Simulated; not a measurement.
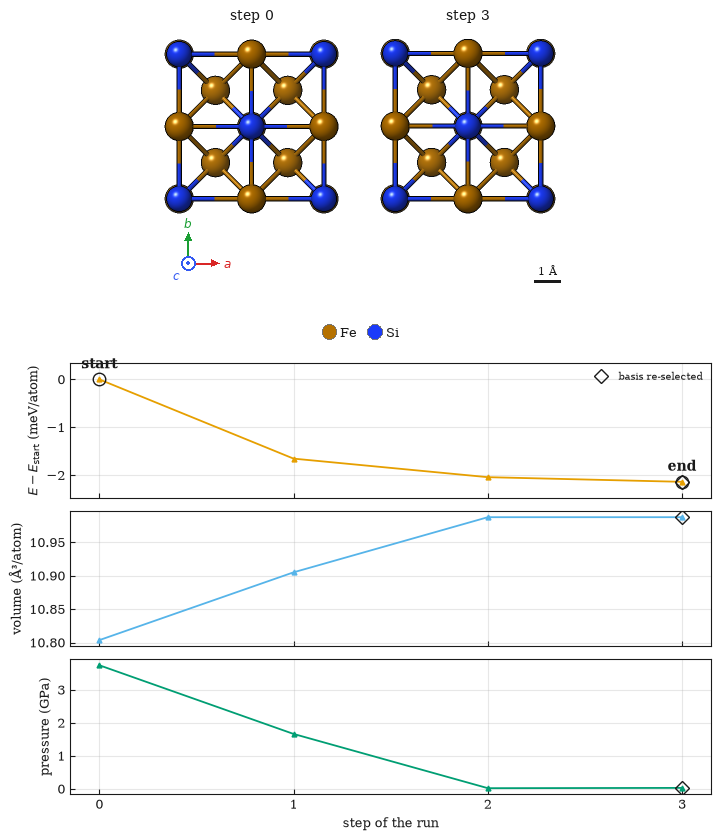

First and last geometry of a relaxation of crystalline Fe3Si (set up in Fm-3m), with the history of the run. A ball-and-stick model of the conventional cell (4 times the calculation's cell), seen along the c axis. Lengths and directions refer to the drawn axes.

Case: cell and atoms relaxed from 0.97 times the given volume.

Theory: DFT, PBE, PAW with the program's default frozen-core files, scalar-relativistic.

Input file:
```yaml
crystal:
  lattice:
    - [0.0, 2.7852711748, 2.7852711748]
    - [2.7852711748, 0.0, 2.7852711748]
    - [2.7852711748, 2.7852711748, 0.0]
  atoms:
    - { symbol: Fe, position: [0.75, 0.75, 0.75], spin: 3.0 }
    - { symbol: Fe, position: [0.25, 0.25, 0.25], spin: 3.0 }
    - { symbol: Fe, position: [0.5, 0.5, 0.5], spin: 3.0 }
    - { symbol: Si, position: [0.0, 0.0, 0.0] }
magnetization:
  spin_polarized: true
kpoints:
  mp_grid: { grid: [10, 10, 10] }
scf:
  occupations: { method: fermi_dirac, width: 0.05 }
hamiltonian:
  xc: pbe
  pseudopotentials: { kind: paw }
output:
  forces: true
  stress: true
  efg: { contact_densities: true }
relax:
  f_tol: 0.005
  max_steps: 80
  cell: {}
```

Run as
```bash
dft run input.yaml --threads 1 --pin off --max-ram 6144MiB --backend cpu --events-out ev --progress --plain --runs-dir out
```

What do the curves and the structures tell?

Answer. It converged. Over 2 accepted moves (3 points after the start) the energy falls by 2.1 meV per atom. All forces vanish by symmetry, so only the cell relaxes. The pressure goes from 3.75 to 0.03 GPa. The SCF was repeated once at an unchanged geometry on a basis and grid sized afresh for the cell, which shifted the energy by 0.1 meV per atom at most. No atom moves by more than 0.005 Å relative to the cell. The volume changes by +1.7 %, with a = b = c 5.571 → 5.602 Å (+0.6 %). Among the contacts that change: Fe3–Si4 2.785 → 2.801 Å, Fe1–Fe3 2.412 → 2.426 Å, Fe1–Si4 2.412 → 2.426 Å. The space group stays Fm-3m (No. 225).

The run behind this (4 atoms in its input) needed 23 s (wall time) on one thread of Intel Xeon 6975P-C (Granite Rapids), with a peak memory of 0.5 GiB. The host was shared, and the program was a development build.
